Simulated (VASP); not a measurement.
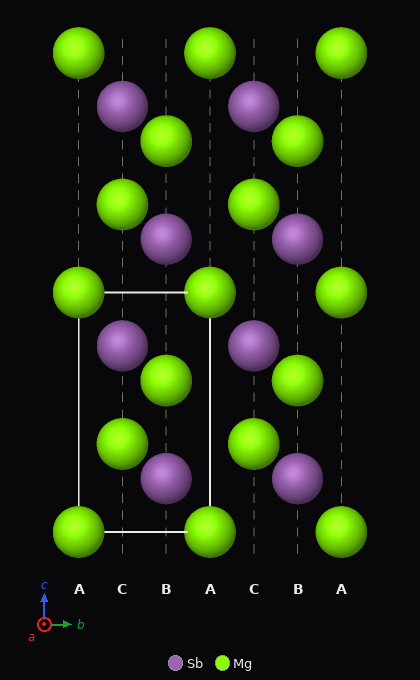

Projection along an edge of the hexagonal mesh, stacking direction c upwards. The dashed lines mark the three columns A (0, 0), B (1/3, 2/3) and C (2/3, 1/3). The sequence starts with the first layer at or above the cell's origin.

Mg₃Sb₂: the geometry relaxed with VASP Kohn-Sham DFT of a periodic cell, revPBE with D4, VASP PAW PBE potentials, recommended in VASP.

Question: Read off the stacking sequence over one period.

Answer: Mg(A) – Sb(B) – Mg(C) – Mg(B) – Sb(C) (five layers in 7.15 Å).

Question: How are the Sb layers alone stacked?

Answer: Sb layers alone: BC, the hexagonal close-packed type.

Question: Which positions between or in the Sb layers do the other atoms fill?

Answer: Mg: two tetrahedral sites and one octahedral site, counted in one hexagonal cell.

Cost: the revPBE+D4 cell relaxation behind this (5 atoms in its input) took 2.5 min of wall time on one MPI rank of Intel Xeon Platinum 8559C (Emerald Rapids). Command: `mpirun -np 1 vasp_std > vasp.out`. The host was shared with other jobs.
